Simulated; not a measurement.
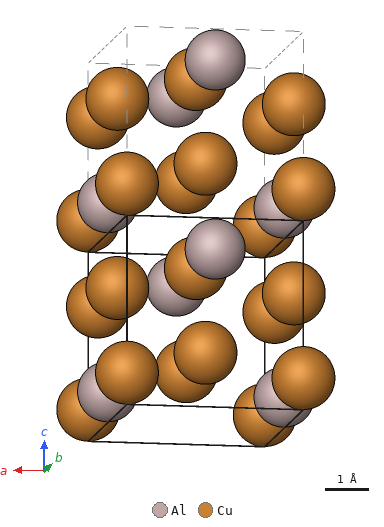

A spheres-only rendering, viewed from a general direction. The picture spans 1×1×2 cells, one conventional unit cell being drawn with solid lines. Cell: a = 4.188 Å, b = 5.133 Å, c = 4.484 Å, α = 90.00°, β = 90.00°, γ = 90.00°.

Notes on the structure:

- The solid is AlCu$_{3}$.
- The lattice is primitive orthorhombic and the space group Pmmn (No. 59).
- Counting shared atoms by their share gives 2 Al, 6 Cu, or 8 atoms.
- Al is linked to twelve Cu in an anticuboctahedral arrangement at about 2.6 Å. The Cu atoms are each bonded to eight Cu and four Al in an anticuboctahedral arrangement (about 2.6 Å to Cu, 2.6 Å to Al).

It goes back to a structure listed in the Materials Project. The geometry was optimised with DFT r2SCAN, scalar-relativistic, plane waves, PAW.

Run time: the r2SCAN cell relaxation behind this (8 atoms in its input) needed 5.8 min of wall time on 2 threads of AMD EPYC 9R45 (Zen 5), with a peak memory of 1.8 GiB. The host was shared, so the time is rough. The program was a development build.
